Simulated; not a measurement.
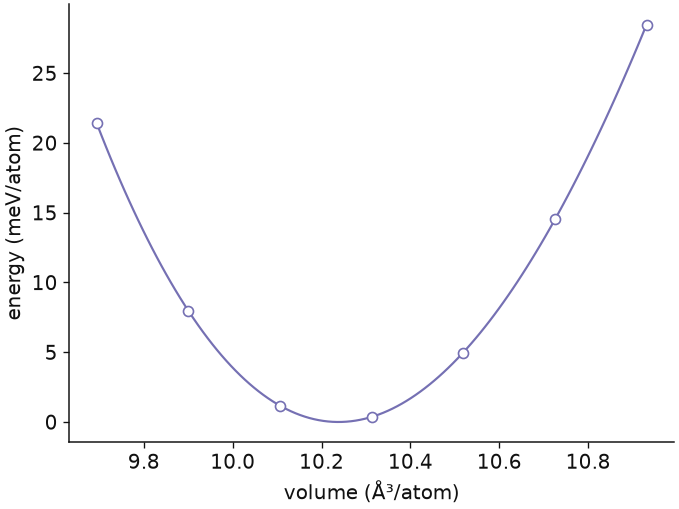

The picture above shows the energy against volume for SiC, space group P6_3mc (No. 186).

Structure:
```cif
data_structure
_symmetry_space_group_name_H-M 'P 1'
_symmetry_Int_Tables_number 1
_cell_length_a 3.0757
_cell_length_b 3.0757
_cell_length_c 10.0706
_cell_angle_alpha 90.000
_cell_angle_beta 90.000
_cell_angle_gamma 120.000
_cell_volume 82.50
loop_
_atom_site_label
_atom_site_type_symbol
_atom_site_fract_x
_atom_site_fract_y
_atom_site_fract_z
_atom_site_occupancy
Si1 Si 0.00000 0.00000 0.18789 1
Si2 Si 0.00000 0.00000 0.68789 1
Si3 Si 0.33333 0.66667 0.43784 1
Si4 Si 0.66667 0.33333 0.93784 1
C1 C 0.00000 0.00000 0.00046 1
C2 C 0.00000 0.00000 0.50046 1
C3 C 0.33333 0.66667 0.24980 1
C4 C 0.66667 0.33333 0.74980 1
```

Method: plane-wave DFT, no spin polarisation; energies at scaled volumes of the given cell, shape and fractions fixed, counted from the fit's minimum, third-order Birch-Murnaghan fit. Level: BLYP with D3(BJ).

```csv
setting,value
k mesh,10×10×3
occupations,Fermi–Dirac
smearing width,0.05 eV
potentials,built-in PAW
wave cutoff,420 eV
density cutoff,1680 eV
```

This calculation gives: equilibrium volume 10.24 Å³/atom and bulk modulus 217 GPa.

Now the level changes from BLYP with D3(BJ) to PBEsol with D3(BJ). What happens?

The equilibrium volume falls from 10.24 to 10.16 Å³/atom (−0.8 %) and the bulk modulus rises from 217 to 229 GPa (+5.5 %).

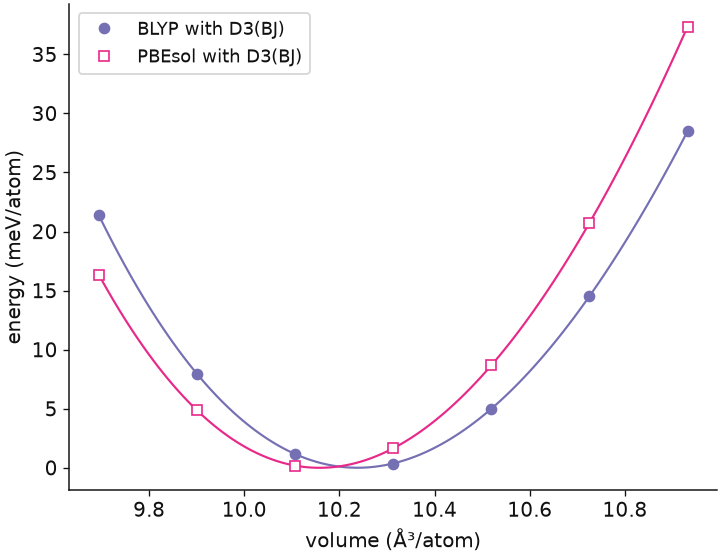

The two results together.

For BLYP with D3(BJ), limits of the calculation: the functional was run on potentials made for another functional; the atomic fractions, and in a volume scan the shape, are frozen while scaling, which makes layered, chain and framework solids too stiff.

For PBEsol with D3(BJ), limits of the calculation: the atomic fractions, and in a volume scan the shape, are frozen while scaling, which makes layered, chain and framework solids too stiff.

V0 and the bulk modulus come from third-order Birch–Murnaghan fits.

Wall times with 8 atoms in the input: BLYP+D3(BJ) single point (7 runs), 1.6 to 2.2 s each; PBEsol+D3(BJ) single point (7 runs), 1.5 to 2 s each; PBEsol+D3(BJ) equation of state, 12 s; BLYP+D3(BJ) equation of state, 12 s. They ran on 2 threads of Intel Xeon Platinum 8581C (Emerald Rapids). Each time covers all that its run computed. The hosts were shared, and the program was a development build.
